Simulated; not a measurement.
System: NbB₂, space group P6/mmm (No. 191).

The given structure:
```
CELL_PARAMETERS angstrom
3.07451 0.00000 0.00000
-1.53726 2.66261 0.00000
0.00000 0.00000 3.27793
ATOMIC_POSITIONS crystal
Nb 0.00000 0.00000 0.00000
B 0.33333 0.66667 0.50000
B 0.66667 0.33333 0.50000
```

Calculation: harmonic phonon frequencies at the zone centre with atoms at rest in the given cell, without the long-range term of polar modes, the three translations left out, imaginary frequencies are negative; plane waves with PAW datasets, Γ-centred k mesh. Level: LDA, no spin polarisation.

- wave cutoff: 420 eV
- k mesh: 18×18×12
- occupations: Fermi–Dirac
- smearing width: 0.15 eV
- pressure: 0 GPa
- phonon method: linear response

What does the calculation give for the zone-centre optical phonon frequencies (the three acoustic modes are left out)?

No frequency is imaginary, so the structure is stable to these displacements (zone-boundary modes weren't tested here). The highest mode lies at 814.9 cm⁻¹. The optical modes lie at 433.6 (×2), 493.7, 564.5, 814.9 (×2) cm⁻¹.

| frequency (cm⁻¹) |
| --- |
| 433.6 |
| 433.6 |
| 493.7 |
| 564.5 |
| 814.9 |
| 814.9 |

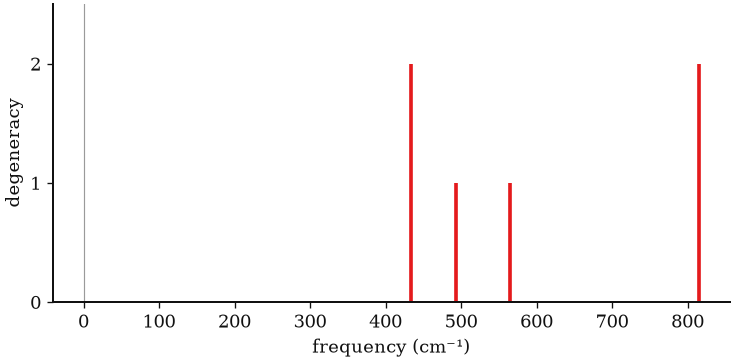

Keep in mind: metal sensitive to the k mesh.

Timing: the LDA phonon run behind this needed 45 s (wall time) on one thread of Intel Xeon 6975P-C (Granite Rapids), with a peak memory of 1.1 GiB. Launch command: `dft run input.yaml --threads 1 --pin off --max-ram 3072MiB --backend cpu --events-out ev --progress --plain --runs-dir out`. The host was shared, and the program was a development build.
